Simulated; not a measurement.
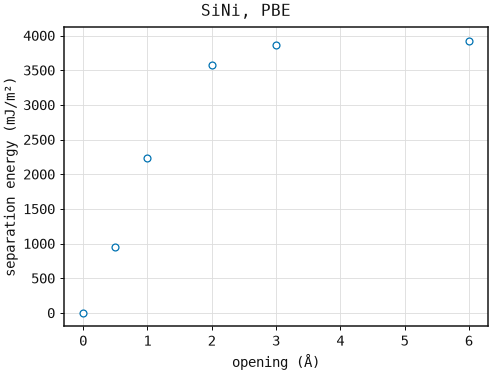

The picture above shows the separation energy against opening for SiNi, space group Pnma (No. 62).

Starting cell:
```
CELL_PARAMETERS angstrom
-5.15409 0.00000 0.00000
0.00000 -3.37549 0.00000
0.00000 0.00000 11.23943
ATOMIC_POSITIONS crystal
Si 0.67875 0.25000 0.54204
Si 0.67875 0.25000 0.04204
Si 0.82125 0.75000 0.79204
Si 0.82125 0.75000 0.29204
Si 0.17875 0.25000 0.70796
Si 0.17875 0.25000 0.20796
Si 0.32125 0.75000 0.95796
Si 0.32125 0.75000 0.45796
Ni 0.99178 0.75000 0.59424
Ni 0.99178 0.75000 0.09424
Ni 0.50822 0.25000 0.84424
Ni 0.50822 0.25000 0.34424
Ni 0.49178 0.75000 0.65576
Ni 0.49178 0.75000 0.15576
Ni 0.00822 0.25000 0.90576
Ni 0.00822 0.25000 0.40576
```

Computed with an electronic-structure code: rigid opening of a crystal across a plane by lengthening cell vector c along the normal, one cut a cell, unrelaxed, by plane-wave density functional theory with PAW datasets, free energies less that of the undisturbed cell; scalar-relativistic. Level: PBE, no spin polarisation.

wave cutoff 420 eV; k mesh 8×11×4; occupations Gaussian; smearing width 0.15 eV; k shift (0, 0, 0) (mesh steps); start relaxed; height of the cut 0 (fraction of cell vector c).

From this curve and the settings, what does the calculation give for the traction at the same points?

The traction goes from 0.01 GPa at opening 0.0 Å to 0.01 GPa at 6.0 Å, not monotonically, with a high of 27.62 GPa at 0.5 Å.

| opening (Å) | traction (GPa) |
| --- | --- |
| 0.0 | 0.01 |
| 0.5 | 27.62 |
| 1.0 | 21.75 |
| 2.0 | 6.24 |
| 3.0 | 1.04 |
| 6.0 | 0.01 |

Caveats: no spin polarisation, a magnetic state may lie lower.

Run times: 6 of the runs behind this (PBE single point; inputs of 16 atoms) took 70 s to 2.1 min of wall time each (median 93 s), on 2 threads of Arm Neoverse V2. Launch command: `dft run input.yaml --threads 2 --pin off --max-ram 5120MiB --backend cpu --events-out ev --progress --plain --runs-dir out`. The hosts were shared with other jobs. The program was a development build.
